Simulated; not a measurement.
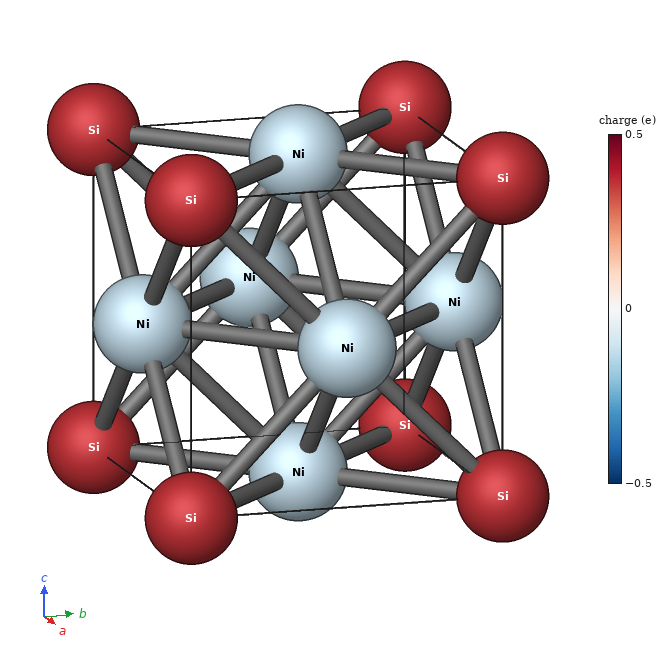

We look at a ball-and-stick model of the crystal slightly off an axis. Thin lines show the simulation cell, with boundary atoms drawn in all their periodic places. The atoms of this SiNi3 cell are coloured by their Bader charge.

Computational set-up: DFT, PAW plane waves, PBE, wavefunction cutoff 420 eV, a 10×10×10 k-point grid, Fermi-Dirac smearing of 0.023 eV, no spin polarisation (a spin-restricted run, not always the ground state).

### Give the charges by element.

Most positive: Si; most negative: Ni. Charges: about Si +0.4 e; Ni -0.1 e.

The picture shows a structure as deposited in the Crystallography Open Database, scaled to 101.1 % of the listed volume; the geometry isn't optimised. It was the input of a calculation with the program.

At this level of theory the cell isn't at rest (stretched, at -8 GPa), so its distances can differ from those at equilibrium, the more so the softer the solid.

Timing: the run behind this (4 atoms in its input) took 30 s on one thread (processor not recorded). The program was a development build.
